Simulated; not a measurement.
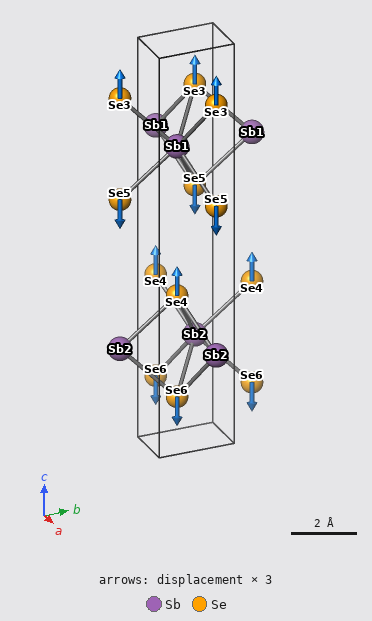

This is a relaxation of solid SbSe₂ (a generated structure, set up in P6_3/mmc) (coarse preliminary run). The starting structure is drawn; blue arrows show the displacements (the part carried along by the change of the cell is left out), magnified 3 times.

Style: ball-and-stick. Shown: the cell of the calculation, slightly off an axis.

Case: W → Sb on all its sites, cell and atoms relaxed.

These are results of DFT PBEsol, scalar-relativistic, plane waves, PAW, not measurements. Set-up: plane-wave cutoff 420 eV; k-point mesh 6 × 6 × 2; occupations gaussian; smearing width 0.1 eV; no spin polarisation; cell and atoms relaxed; force threshold 0.05 eV/Å; at most 60 steps.

Question: Which element moves most?

Answer: Selenium: up to 0.31 Å, against 0.00 Å for antimony.

Question: What happened in the run?

Answer: The largest moves relative to the cell, 0.31 Å, are those of Se3, Se4, Se5 and Se6. Se5 goes along −c. Sb stays in place. The drawn cell changes as follows: a = b 3.144 → 3.867 Å (+23.0 %), c 12.711 → 11.509 Å (−9.5 %); the volume changes by +37.0 %. Among the contacts that change: Se3–Se3 3.144 → 3.867 Å, Se3–Se6 3.624 → 3.143 Å, Sb1–Se3 2.426 → 2.850 Å, Se3–Se5 3.219 → 3.542 Å. Bond angles that change, for instance: Se3–Sb1–Se5 83.1° → 76.8°, Se3–Sb1–Se3 80.8° → 85.4°, Sb1–Se3–Sb1 80.8° → 85.4°. The space group stays P6_3/mmc (No. 194). The energy falls by 1376 meV per atom in 13 accepted moves (18 points after the start). The largest force component goes from 7.4 to 0.04 eV/Å. Pressure: 63.46 GPa at the start and 0.02 GPa at the end. The line search rejected the trial steps at points 9, 10, 12 of the run, counted from 0. At 2 points the geometry stayed and the basis and grid were re-selected for the new cell (energy shift of 20.5 meV per atom at most each time).

Limits of the set-up: without a dispersion correction the spacing of layers or molecules that only dispersion holds together is unreliable.

Cost: the PBEsol cell relaxation behind this (6 atoms in its input) needed 87 s of wall time on one thread of Intel Xeon Platinum 8488C (Sapphire Rapids), with a peak memory of 0.52 GiB. Launch command: `dft run input.yaml --threads 1 --pin off --max-ram 2560MiB --backend cpu --events-out ev --progress --plain --runs-dir out`. The host was shared with other jobs. The program was a development build.
